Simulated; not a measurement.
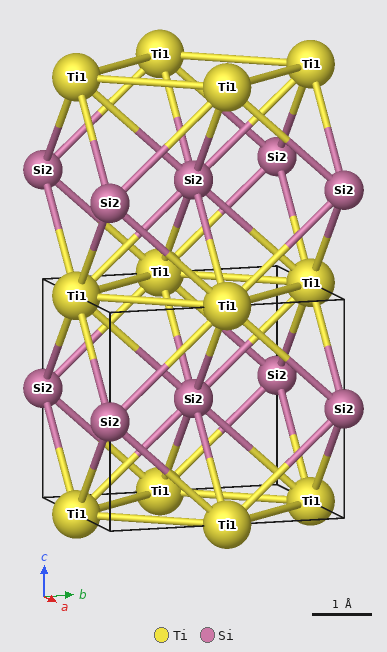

The starting point is a symmetric starting cell of TiSi. Style: ball-and-stick. Shown: the conventional cell (2 times the calculation's cell), repeated 1 × 1 × 2 with one cell outlined, slightly off an axis. Lengths and directions refer to the drawn axes.

Level of theory: DFT r2SCAN, scalar-relativistic, plane waves, PAW. Set-up: plane-wave cutoff 500 eV; k-point mesh 16 × 16 × 12; occupations gaussian; smearing width 0.1 eV; no spin polarisation.

Change: All lengths are scaled by −2.0 % (volume −6.0 %), the atoms keeping their fractional coordinates. No relaxation follows. The starting cell wasn't computed here and needn't be at equilibrium, so the pressure needn't be due to the change alone.

### Predict the response.

The pressure is 7.6 GPa (not all of it need come from the change, since the unchanged cell can be under pressure at this level too). The principal stresses (compression positive) are 9.7 GPa along c, 8.2 GPa along a, 4.9 GPa along b. All forces vanish by symmetry. Near-neighbour distances before and after: Si–Ti 2.846 → 2.789 Å, Ti–Ti 2.790 → 2.733 Å, Si–Ti 2.630 → 2.576 Å. The space group stays Cmmm (No. 65).

The changed structure in the same view:

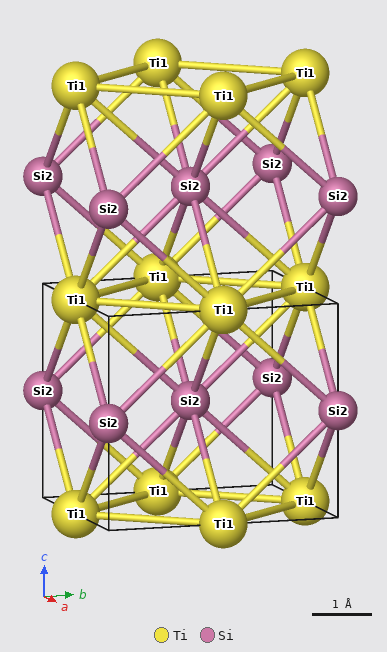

Timing: the r2SCAN single point behind this (2 atoms in its input) needed 61 s on one thread (processor not recorded). Launch command: `dft run input.yaml --threads 1 --pin off --max-ram 1331MiB --backend cpu --events-out ev --progress --plain --runs-dir out`. The program was a development build.
